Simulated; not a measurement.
The structure in question:

```yaml
crystal:
  lattice:
    - [4.64282, 0.00000, 0.00000]
    - [0.00000, 4.64282, 0.00000]
    - [0.00000, 0.00000, 2.96404]
  atoms:
    - { symbol: Ti, position: [0.50000, 0.50000, 0.50000] }
    - { symbol: Ti, position: [0.00000, 0.00000, 0.00000] }
    - { symbol: O, position: [0.30508, 0.30508, 0.00000] }
    - { symbol: O, position: [0.80508, 0.19492, 0.50000] }
    - { symbol: O, position: [0.19492, 0.80508, 0.50000] }
    - { symbol: O, position: [0.69492, 0.69492, 0.00000] }
```

> Work out the structure from the coordinates.

The material is TiO2. Space group P4_2/mnm (No. 136), lattice primitive tetragonal. The prototype is rutile. The cell has 6 atoms, namely 2 Ti, 4 O. Ti bonds to six O in a distorted octahedral arrangement at 1.96 to 2.00 Å. Around each O lie three Ti at 1.96 to 2.00 Å. Some metal-metal contacts may not be counted. The bonds build a three-dimensional framework.

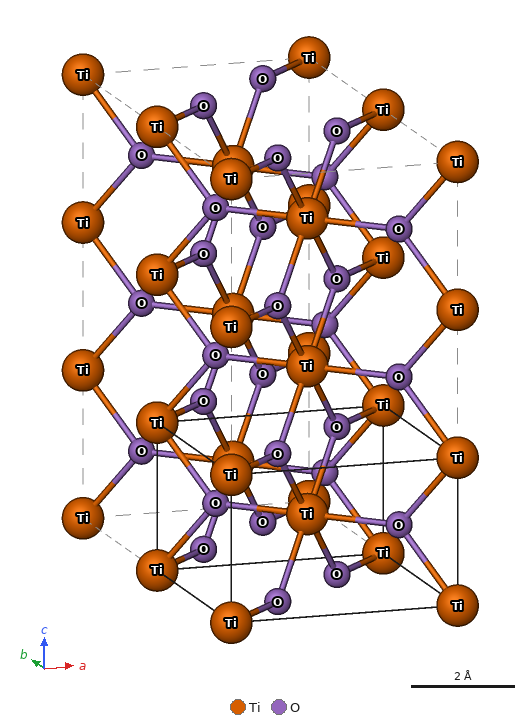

A ball-and-stick picture of a crystal structure, seen slightly off an axis. A 1×2×3 array of cells is drawn; the conventional unit cell has the solid edges.

The starting point was a structure listed in the Materials Project, with elements exchanged, so it need not be a known form of the compound. Earlier steps of the study may have refined or changed the cell and positions. It was run through an electronic-structure code as a DFT input.

The run behind this (6 atoms in its input, 2 SCF iterations) took 14 s of wall time on one thread of AMD EPYC 7R13 (Zen 3), with a peak memory of 0.47 GiB. Command: `dft run input.yaml --threads 1 --pin off --max-ram 2560MiB --backend cpu --events-out ev --progress --plain --runs-dir out`. The host was shared, so the time is rough. The program was a development build.
